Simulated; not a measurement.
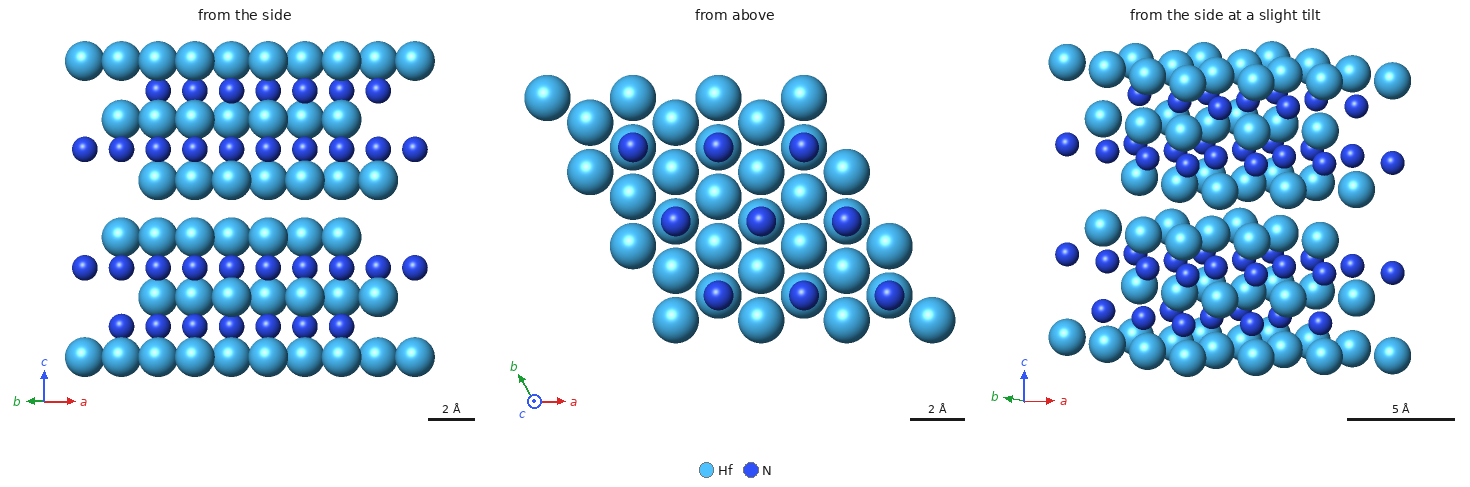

A spheres-only picture of a periodic slab, seen from the side, from above and from the side at a slight tilt. The surface normal points up in side views; the vacuum is left out. 3×3 cells are drawn in the plane, with atoms at the edges repeated.

The cell holds 6 Hf, 4 N. The slab was cut from bulk Hf3N2 (R-3m).

Question: What is exposed at the top and at the bottom?

Answer: The top face ends in Hf, the bottom face in Hf. The two faces are alike.

Question: How far does the slab extend along the normal?

Answer: About 13 Å from the lowest to the highest atom.

Question: What is the stacking of atomic planes, top to bottom?

Answer: Ten planes: Hf / N / Hf / N / Hf / Hf / N / Hf / N / Hf.

Question: Which (hkl) is this?

Answer: (0 0 1).

All computed values are from the program, DFT PBE, scalar-relativistic, plane waves, PAW. Settings: a 420 eV plane-wave basis, a 9×9×1 mesh of k-points, Gaussian smearing of 0.1 eV, no spin polarisation.

Question: What work functions does the calculation give?

Answer: 4.56 eV at the top and 4.53 eV at the bottom.

The structure was taken from a structure based on an entry of the Materials Project, from which, or from its relaxed cell, a slab was cut. The atoms were relaxed in a fixed cell with DFT PBE, scalar-relativistic, plane waves, PAW, but for five held in place.

Cost: a run of the PBE relaxation behind this (10 atoms in its input) took 3 min of wall time on 2 threads of Intel Xeon at 2.5 GHz (Skylake/Cascade Lake), with a peak memory of 0.82 GiB. The command was `dft run input.yaml --threads 2 --pin off --max-ram 5120MiB --backend cpu --events-out ev --progress --plain --runs-dir out`. The host was shared, and the program was a development build.
